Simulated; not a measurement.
# Run report: GaN, geometry relaxation (part 3 of 3)

GaN (slab, 24 atoms in the cell); DFT PBE+D3(BJ), scalar-relativistic, plane waves, PAW, no spin polarisation; cutoff 420 eV, 3×3×1 k-mesh, Gaussian smearing of 0.05 eV. The structure derives from an entry of the Crystallography Open Database. The input holds or restrains some coordinates. It belongs to a series of runs on one base structure; here: clean slab, lower planes held.

Geometry of the input (Å; fractional positions):
```
6.3931  0.0000  0.0000
0.0000  5.2086  0.0000
0.0000  0.0000  22.4594
Ga 0.5000  0.0008  0.3562
Ga 0.0000  0.0008  0.3562
N  0.5000  0.6242  0.3562
N  0.0000  0.6242  0.3562
Ga 0.7500  0.5008  0.3973
Ga 0.2500  0.5008  0.3973
N  0.7500  0.1242  0.3973
N  0.2500  0.1242  0.3973
Ga 0.7500  0.0008  0.4795
Ga 0.2500  0.0008  0.4795
N  0.7500  0.6242  0.4795
N  0.2500  0.6242  0.4795
Ga 0.0000  0.5008  0.5205
Ga 0.5000  0.5008  0.5205
N  0.0000  0.1242  0.5205
N  0.5000  0.1242  0.5205
Ga 0.0000  0.0008  0.6027
Ga 0.5000  0.0008  0.6027
N  0.0000  0.6242  0.6027
N  0.5000  0.6242  0.6027
Ga 0.2500  0.5008  0.6438
Ga 0.7500  0.5008  0.6438
N  0.2500  0.1242  0.6438
N  0.7500  0.1242  0.6438
```

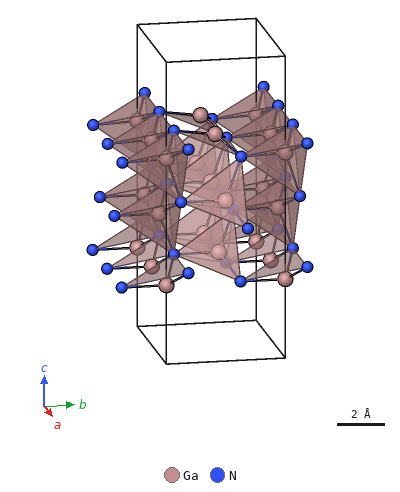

Figure 1. The geometry at step 4 of the log (polyhedral view of the cell of the calculation, with the vacuum cut short, seen slightly off an axis; polyhedra are completed across the faces of the cell).

What the program printed, continued:
```
  k-point 1: bands = ["-15.7186", "-15.4839", "-15.3601", "-15.2610", "-15.2223", "-15.0337", "-15.0300", "-14.8501", "-14.8455", "-14.7519", "-14.2357", "-14.1889", "-13.9268", "-13.9048", "-13.8974", "-13.8912", "-13.8907", "-13.8606", "-13.8549", "-13.8310", "-13.7780", "-13.7597", "-13.7477", "-13.7426", "-13.7373", "-13.7137", "-13.5673", "-13.5479", "-13.5471", "-13.5386", "-13.5208", "-13.5014", "-13.4962", "-13.4584", "-13.4542", "-13.3969", "-13.3806", "-13.3646", "-13.3631", "-13.3498", "-13.3492", "-13.3440", "-13.2972", "-13.2682", "-13.2515", "-13.2416", "-13.1281", "-13.0964", "-13.0112", "-13.0001", "-12.9922", "-12.9274", "-12.9089", "-12.9032", "-12.8298", "-12.8271", "-12.8206", "-12.8028", "-12.7672", "-12.7265", "-12.6807", "-12.6754", "-12.5044", "-12.1700", "-12.1053", "-12.0294", "-11.8318", "-11.6448", "-11.6331", "-11.4015", "-11.1942", "-10.9092", "-6.5015", "-6.4376", "-6.2309", "-6.1269", "-6.0959", "-5.7527", "-5.3850", "-5.3021", "-5.1958", "-4.8690", "-3.4222", "-3.2261", "-3.0438", "-2.9058", "-2.7541", "-2.7258", "-2.6921", "-2.2986", "-2.2687", "-2.1518", "-2.0215", "-1.8545", "-1.8447", "-1.6339", "-1.5080", "-1.4348", "-1.3052", "-1.2374", "-1.0883", "-0.9911", "-0.4093", "-0.3904", "-0.3014", "0.1165", "0.1835", "0.1968", "1.8718", "2.2625", "2.9374", "3.2336", "4.1970", "4.5785", "4.7246", "4.8794", "4.9026", "5.0802", "5.4220", "5.5885", "5.7327", "5.7507", "6.2298", "6.2917", "6.3586", "6.4251", "7.1504", "7.3176", "7.4077", "7.4554", "7.5863", "7.6533"]
  k-point 2: bands = ["-15.7603", "-15.4995", "-15.4928", "-15.3575", "-15.1945", "-15.0894", "-14.9640", "-14.9061", "-14.8374", "-14.7929", "-14.2775", "-14.2393", "-13.9435", "-13.9287", "-13.9275", "-13.9173", "-13.8525", "-13.8172", "-13.8133", "-13.8060", "-13.7949", "-13.7748", "-13.7705", "-13.7579", "-13.6910", "-13.6531", "-13.5959", "-13.5791", "-13.5791", "-13.5224", "-13.5004", "-13.4784", "-13.4705", "-13.4554", "-13.4415", "-13.4173", "-13.3973", "-13.3777", "-13.3696", "-13.3270", "-13.3245", "-13.3128", "-13.3069", "-13.2825", "-13.2797", "-13.2434", "-13.2411", "-13.1330", "-13.1032", "-13.0237", "-13.0024", "-12.9751", "-12.8988", "-12.8914", "-12.8580", "-12.8492", "-12.8406", "-12.7704", "-12.7518", "-12.7337", "-12.7123", "-12.6949", "-12.6701", "-12.3909", "-12.0275", "-11.6614", "-11.6221", "-11.3610", "-11.2176", "-11.0850", "-10.9214", "-10.8740", "-6.5497", "-5.9759", "-5.8143", "-5.7957", "-5.7543", "-5.5057", "-5.0326", "-4.8344", "-4.5642", "-4.3827", "-4.2698", "-4.2526", "-3.8080", "-3.7616", "-3.5891", "-3.3661", "-3.1618", "-2.9696", "-2.8112", "-2.6353", "-2.4669", "-2.2160", "-1.8852", "-1.6965", "-1.6649", "-1.5434", "-1.3194", "-1.1973", "-0.9736", "-0.9221", "-0.5651", "-0.5190", "-0.3299", "-0.2175", "0.0463", "0.2108", "1.7725", "2.2007", "2.7777", "3.3687", "4.4143", "4.9187", "5.4610", "5.4689", "5.6316", "5.7835", "5.9799", "5.9986", "6.3320", "6.3670", "6.5883", "6.6223", "6.6745", "6.7793", "6.8570", "6.8985", "7.1465", "7.3882", "7.5893", "7.6889"]
  k-point 3: bands = ["-15.6080", "-15.4267", "-15.4111", "-15.2995", "-15.1649", "-15.0696", "-14.9766", "-14.8865", "-14.8166", "-14.7705", "-14.2185", "-14.1962", "-13.9437", "-13.9259", "-13.9250", "-13.9178", "-13.8630", "-13.8237", "-13.8128", "-13.8093", "-13.7996", "-13.7760", "-13.7733", "-13.7583", "-13.6846", "-13.6501", "-13.5837", "-13.5754", "-13.5649", "-13.5364", "-13.4962", "-13.4863", "-13.4734", "-13.4465", "-13.4270", "-13.4264", "-13.4009", "-13.3920", "-13.3714", "-13.3404", "-13.3363", "-13.3086", "-13.3018", "-13.2875", "-13.2712", "-13.2042", "-13.1751", "-13.0859", "-13.0631", "-13.0173", "-12.9978", "-12.9498", "-12.8944", "-12.8892", "-12.8527", "-12.8502", "-12.8398", "-12.7511", "-12.7276", "-12.7112", "-12.7008", "-12.6389", "-12.6094", "-12.3392", "-12.2700", "-12.0446", "-11.8900", "-11.7524", "-11.6438", "-11.2761", "-11.2573", "-11.0232", "-6.1022", "-5.9490", "-5.9482", "-5.7122", "-5.4404", "-5.3728", "-5.2275", "-5.1213", "-4.9298", "-4.4855", "-4.0263", "-3.8184", "-3.2297", "-3.1614", "-3.1105", "-3.0588", "-2.7445", "-2.5690", "-2.4821", "-2.3357", "-2.2685", "-2.2636", "-1.9730", "-1.8959", "-1.5783", "-1.4124", "-1.3389", "-1.1847", "-1.1774", "-1.1166", "-0.9537", "-0.6267", "-0.3188", "-0.1935", "0.1788", "0.1808", "2.0294", "2.2004", "3.2190", "3.3589", "4.6415", "4.6865", "5.2085", "5.2884", "5.5062", "5.8071", "5.8406", "6.0801", "6.1051", "6.4233", "6.5567", "6.7243", "6.7630", "6.9057", "7.1108", "7.2172", "7.3330", "7.3735", "7.4705", "7.6422"]
--- Relaxed structure (6 steps of the walk, 6 accepted, 0 SCFs on fresh bases) ---
  F+E_penalty+E_count = -50011.93428051 eV   max|allowed force component| = 8.677e-3 eV/Å
  atoms:
    - { symbol: Ga, position: [0.5, 0.0008110331999999999, 0.3561986473] }
    - { symbol: Ga, position: [0.0, 0.0008110331999999999, 0.3561986473] }
    - { symbol: N, position: [0.5, 0.6241889667999999, 0.3561986473] }
    - { symbol: N, position: [0.0, 0.6241889667999999, 0.3561986473] }
    - { symbol: Ga, position: [0.75, 0.5008110331999999, 0.3972847480999999] }
    - { symbol: Ga, position: [0.25, 0.5008110331999999, 0.3972847480999999] }
    - { symbol: N, position: [0.75, 0.12418896679999997, 0.3972847480999999] }
    - { symbol: N, position: [0.25, 0.12418896679999997, 0.3972847480999999] }
    - { symbol: Ga, position: [0.75, 0.0008110331999999999, 0.4794569496] }
    - { symbol: Ga, position: [0.25, 0.0008110331999999999, 0.4794569496] }
    - { symbol: N, position: [0.75, 0.6241889667999999, 0.4794569496] }
    - { symbol: N, position: [0.25, 0.6241889667999999, 0.4794569496] }
    - { symbol: Ga, position: [0.0, 0.49855762761280387, 0.5181504994309488] }
    - { symbol: Ga, position: [0.5, 0.49855762761280387, 0.5181504994309488] }
    - { symbol: N, position: [-1.8828132082859936e-36, 0.12304165406516547, 0.5194060769512999] }
    - { symbol: N, position: [0.5, 0.12304165406516547, 0.5194060769512999] }
    - { symbol: Ga, position: [0.0, 0.004317843225127244, 0.6064525263057868] }
    - { symbol: Ga, position: [0.5, 0.004317843225127244, 0.6064525263057868] }
    - { symbol: N, position: [0.0, 0.6288801688064182, 0.6035775599325504] }
    - { symbol: N, position: [0.5, 0.6288801688064182, 0.6035775599325504] }
    - { symbol: Ga, position: [0.25, 0.46964386244093814, 0.6314929061541872] }
    - { symbol: Ga, position: [0.75, 0.46964386244093814, 0.6314929061541872] }
    - { symbol: N, position: [0.25, 0.12275964282003055, 0.6428341975092616] }
    - { symbol: N, position: [0.75, 0.12275964282003055, 0.6428341975092616] }
```

Trajectory as extended XYZ (Å, eV, eV/Å), 6 frames, from step=1 to step=6:
```
24
Lattice="6.3931 0.0000 0.0000 0.0000 5.2086 0.0000 0.0000 0.0000 22.4594" Properties=species:S:1:pos:R:3:forces:R:3 step=1 energy=-50010.92869
Ga    3.1966    0.0042    8.0000    0.0000  -2.0166   1.4834
Ga    0.0000    0.0042    8.0000    0.0000  -2.0166   1.4834
N     3.1966    3.2511    8.0000    0.0000   0.6855   0.3378
N     0.0000    3.2511    8.0000    0.0000   0.6855   0.3378
Ga    4.7948    2.6085    8.9228    0.0000   1.1051  -1.4756
Ga    1.5983    2.6085    8.9228    0.0000   1.1051  -1.4756
N     4.7948    0.6468    8.9228    0.0000   0.5168  -1.1457
N     1.5983    0.6468    8.9228    0.0000   0.5168  -1.1457
Ga    4.7948    0.0042   10.7683    0.0000  -0.3010   0.4317
Ga    1.5983    0.0042   10.7683    0.0000  -0.3010   0.4317
N     4.7948    3.2511   10.7683    0.0000   0.0107   0.7968
N     1.5983    3.2511   10.7683    0.0000   0.0107   0.7968
Ga    0.0000    2.6085   11.6911    0.0000  -0.3010  -0.4317
Ga    3.1966    2.6085   11.6911    0.0000  -0.3010  -0.4317
N     0.0000    0.6468   11.6911    0.0000   0.0107  -0.7968
N     3.1966    0.6468   11.6911    0.0000   0.0107  -0.7968
Ga    0.0000    0.0042   13.5366    0.0000   1.1051   1.4756
Ga    3.1966    0.0042   13.5366    0.0000   1.1051   1.4756
N     0.0000    3.2511   13.5366    0.0000   0.5168   1.1457
N     3.1966    3.2511   13.5366    0.0000   0.5168   1.1457
Ga    1.5983    2.6085   14.4594    0.0000  -2.0166  -1.4834
Ga    4.7948    2.6085   14.4594    0.0000  -2.0166  -1.4834
N     1.5983    0.6468   14.4594    0.0000   0.6855  -0.3378
N     4.7948    0.6468   14.4594    0.0000   0.6855  -0.3378
24
Lattice="6.3931 0.0000 0.0000 0.0000 5.2086 0.0000 0.0000 0.0000 22.4594" Properties=species:S:1:pos:R:3:forces:R:3 step=2 energy=-50011.66626
Ga    3.1966    0.0042    8.0000    0.0000  -2.0247   1.4738
Ga    0.0000    0.0042    8.0000    0.0000  -2.0247   1.4738
N     3.1966    3.2511    8.0000    0.0000   0.6879   0.3428
N     0.0000    3.2511    8.0000    0.0000   0.6879   0.3428
Ga    4.7948    2.6085    8.9228    0.0000   1.1150  -1.5072
Ga    1.5983    2.6085    8.9228    0.0000   1.1150  -1.5072
N     4.7948    0.6468    8.9228    0.0000   0.5142  -1.1367
N     1.5983    0.6468    8.9228    0.0000   0.5142  -1.1367
Ga    4.7948    0.0042   10.7683    0.0000  -0.3632   0.4023
Ga    1.5983    0.0042   10.7683    0.0000  -0.3632   0.4023
N     4.7948    3.2511   10.7683    0.0000   0.0362   0.6628
N     1.5983    3.2511   10.7683    0.0000   0.0362   0.6628
Ga    0.0000    2.6066   11.6752    0.0000  -0.0119  -0.5543
Ga    3.1966    2.6066   11.6752    0.0000  -0.0119  -0.5543
N     0.0000    0.6480   11.6800    0.0000   0.1014  -0.4063
N     3.1966    0.6480   11.6800    0.0000   0.1014  -0.4063
Ga    0.0000    0.0671   13.5729    0.0000   0.0488   0.7278
Ga    3.1966    0.0671   13.5729    0.0000   0.0488   0.7278
N     0.0000    3.3084   13.5141    0.0000  -0.2063   0.9461
N     3.1966    3.3084   13.5141    0.0000  -0.2063   0.9461
Ga    1.5983    2.5144   14.2888    0.0000  -0.9044  -0.6017
Ga    4.7948    2.5144   14.2888    0.0000  -0.9044  -0.6017
N     1.5983    0.6208   14.4896    0.0000   1.0073  -0.3490
N     4.7948    0.6208   14.4896    0.0000   1.0073  -0.3490
24
Lattice="6.3931 0.0000 0.0000 0.0000 5.2086 0.0000 0.0000 0.0000 22.4594" Properties=species:S:1:pos:R:3:forces:R:3 step=3 energy=-50011.90076
Ga    3.1966    0.0042    8.0000    0.0000  -2.0159   1.4775
Ga    0.0000    0.0042    8.0000    0.0000  -2.0159   1.4775
N     3.1966    3.2511    8.0000    0.0000   0.6848   0.3615
N     0.0000    3.2511    8.0000    0.0000   0.6848   0.3615
Ga    4.7948    2.6085    8.9228    0.0000   1.0996  -1.5835
Ga    1.5983    2.6085    8.9228    0.0000   1.0996  -1.5835
N     4.7948    0.6468    8.9228    0.0000   0.5119  -1.1686
N     1.5983    0.6468    8.9228    0.0000   0.5119  -1.1686
Ga    4.7948    0.0042   10.7683    0.0000  -0.3327   0.4268
Ga    1.5983    0.0042   10.7683    0.0000  -0.3327   0.4268
N     4.7948    3.2511   10.7683    0.0000   0.0994   0.5666
N     1.5983    3.2511   10.7683    0.0000   0.0994   0.5666
Ga    0.0000    2.6076   11.6506    0.0000   0.0178  -0.1145
Ga    3.1966    2.6076   11.6506    0.0000   0.0178  -0.1145
N     0.0000    0.6476   11.6709    0.0000   0.0223  -0.0624
N     3.1966    0.6476   11.6709    0.0000   0.0223  -0.0624
Ga    0.0000    0.0603   13.6131    0.0000  -0.4335   0.2231
Ga    3.1966    0.0603   13.6131    0.0000  -0.4335   0.2231
N     0.0000    3.2852   13.5514    0.0000   0.0982   0.1399
N     3.1966    3.2852   13.5514    0.0000   0.0982   0.1399
Ga    1.5983    2.4406   14.1931    0.0000   0.5350  -0.0830
Ga    4.7948    2.4406   14.1931    0.0000   0.5350  -0.0830
N     1.5983    0.6500   14.4767    0.0000  -0.2860  -0.1820
N     4.7948    0.6500   14.4767    0.0000  -0.2860  -0.1820
24
Lattice="6.3931 0.0000 0.0000 0.0000 5.2086 0.0000 0.0000 0.0000 22.4594" Properties=species:S:1:pos:R:3:forces:R:3 step=4 energy=-50011.92649
Ga    3.1966    0.0042    8.0000    0.0000  -2.0015   1.4873
Ga    0.0000    0.0042    8.0000    0.0000  -2.0015   1.4873
N     3.1966    3.2511    8.0000    0.0000   0.6788   0.3693
N     0.0000    3.2511    8.0000    0.0000   0.6788   0.3693
Ga    4.7948    2.6085    8.9228    0.0000   1.0864  -1.6391
Ga    1.5983    2.6085    8.9228    0.0000   1.0864  -1.6391
N     4.7948    0.6468    8.9228    0.0000   0.5079  -1.2134
N     1.5983    0.6468    8.9228    0.0000   0.5079  -1.2134
Ga    4.7948    0.0042   10.7683    0.0000  -0.3508   0.4026
Ga    1.5983    0.0042   10.7683    0.0000  -0.3508   0.4026
N     4.7948    3.2511   10.7683    0.0000   0.0842   0.5826
N     1.5983    3.2511   10.7683    0.0000   0.0842   0.5826
Ga    0.0000    2.5896   11.6314    0.0000   0.0916  -0.0144
Ga    3.1966    2.5896   11.6314    0.0000   0.0916  -0.0144
N     0.0000    0.6454   11.6608    0.0000  -0.1317   0.0977
N     3.1966    0.6454   11.6608    0.0000  -0.1317   0.0977
Ga    0.0000    0.0131   13.6309    0.0000   0.1659  -0.1928
Ga    3.1966    0.0131   13.6309    0.0000   0.1659  -0.1928
N     0.0000    3.2768   13.5521    0.0000  -0.0213   0.0314
N     3.1966    3.2768   13.5521    0.0000  -0.0213   0.0314
Ga    1.5983    2.4547   14.1793    0.0000  -0.0937  -0.0134
Ga    4.7948    2.4547   14.1793    0.0000  -0.0937  -0.0134
N     1.5983    0.6473   14.4217    0.0000  -0.0134   0.1043
N     4.7948    0.6473   14.4217    0.0000  -0.0134   0.1043
24
Lattice="6.3931 0.0000 0.0000 0.0000 5.2086 0.0000 0.0000 0.0000 22.4594" Properties=species:S:1:pos:R:3:forces:R:3 step=5 energy=-50011.93399
Ga    3.1966    0.0042    8.0000    0.0000  -2.0050   1.4822
Ga    0.0000    0.0042    8.0000    0.0000  -2.0050   1.4822
N     3.1966    3.2511    8.0000    0.0000   0.6796   0.3671
N     0.0000    3.2511    8.0000    0.0000   0.6796   0.3671
Ga    4.7948    2.6085    8.9228    0.0000   1.0905  -1.6274
Ga    1.5983    2.6085    8.9228    0.0000   1.0905  -1.6274
N     4.7948    0.6468    8.9228    0.0000   0.5093  -1.1941
N     1.5983    0.6468    8.9228    0.0000   0.5093  -1.1941
Ga    4.7948    0.0042   10.7683    0.0000  -0.3502   0.4019
Ga    1.5983    0.0042   10.7683    0.0000  -0.3502   0.4019
N     4.7948    3.2511   10.7683    0.0000   0.0707   0.5625
N     1.5983    3.2511   10.7683    0.0000   0.0707   0.5625
Ga    0.0000    2.5955   11.6354    0.0000   0.0154   0.0320
Ga    3.1966    2.5955   11.6354    0.0000   0.0154   0.0320
N     0.0000    0.6406   11.6664    0.0000  -0.0013  -0.0415
N     3.1966    0.6406   11.6664    0.0000  -0.0013  -0.0415
Ga    0.0000    0.0218   13.6161    0.0000  -0.0093   0.0431
Ga    3.1966    0.0218   13.6161    0.0000  -0.0093   0.0431
N     0.0000    3.2753   13.5563    0.0000  -0.0150  -0.0273
N     3.1966    3.2753   13.5563    0.0000  -0.0150  -0.0273
Ga    1.5983    2.4447   14.1816    0.0000  -0.0077   0.0041
Ga    4.7948    2.4447   14.1816    0.0000  -0.0077   0.0041
N     1.5983    0.6368   14.4343    0.0000   0.0227  -0.0026
N     4.7948    0.6368   14.4343    0.0000   0.0227  -0.0026
24
Lattice="6.3931 0.0000 0.0000 0.0000 5.2086 0.0000 0.0000 0.0000 22.4594" Properties=species:S:1:pos:R:3:forces:R:3 step=6 energy=-50011.93428
Ga    3.1966    0.0042    8.0000    0.0000  -2.0043   1.4836
Ga    0.0000    0.0042    8.0000    0.0000  -2.0043   1.4836
N     3.1966    3.2511    8.0000    0.0000   0.6795   0.3670
N     0.0000    3.2511    8.0000    0.0000   0.6795   0.3670
Ga    4.7948    2.6085    8.9228    0.0000   1.0884  -1.6237
Ga    1.5983    2.6085    8.9228    0.0000   1.0884  -1.6237
N     4.7948    0.6468    8.9228    0.0000   0.5093  -1.1968
N     1.5983    0.6468    8.9228    0.0000   0.5093  -1.1968
Ga    4.7948    0.0042   10.7683    0.0000  -0.3465   0.4028
Ga    1.5983    0.0042   10.7683    0.0000  -0.3465   0.4028
N     4.7948    3.2511   10.7683    0.0000   0.0723   0.5744
N     1.5983    3.2511   10.7683    0.0000   0.0723   0.5744
Ga    0.0000    2.5968   11.6373    0.0000  -0.0027  -0.0087
Ga    3.1966    2.5968   11.6373    0.0000  -0.0027  -0.0087
N     0.0000    0.6409   11.6655    0.0000   0.0042   0.0073
N     3.1966    0.6409   11.6655    0.0000   0.0042   0.0073
Ga    0.0000    0.0225   13.6205    0.0000  -0.0001  -0.0037
Ga    3.1966    0.0225   13.6205    0.0000  -0.0001  -0.0037
N     0.0000    3.2756   13.5560    0.0000   0.0044   0.0017
N     3.1966    3.2756   13.5560    0.0000   0.0044   0.0017
Ga    1.5983    2.4462   14.1829    0.0000  -0.0004  -0.0008
Ga    4.7948    2.4462   14.1829    0.0000  -0.0004  -0.0008
N     1.5983    0.6394   14.4377    0.0000  -0.0041  -0.0033
N     4.7948    0.6394   14.4377    0.0000  -0.0041  -0.0033
```

Results in brief:

| quantity | value |
| --- | --- |
| outcome | converged under the restraints of the input |
| electrons treated | 216 |
| free energy | −50011.9343 eV |
| work function, top face | 4.87 eV |
| work function, bottom face | 4.72 eV |
| Fermi energy | 0.778 eV |
| gap on the k-point mesh | 0.70 eV |
| final volume | 747.88 Å³ |
| work function (upper face) | 4.87 eV |
| largest force (length of the vector) at the end, held atoms and coordinates included | 2.494 eV/Å |
| hardware | 4 threads of Arm Neoverse N1, 24 GiB of memory available, shared host |
| wall time | 3.1 min (CPU time 11 min) |
| peak memory | 1.9 GiB |

Remarks:

The program warns: the exchange-correlation potential is rough where the density is thin.
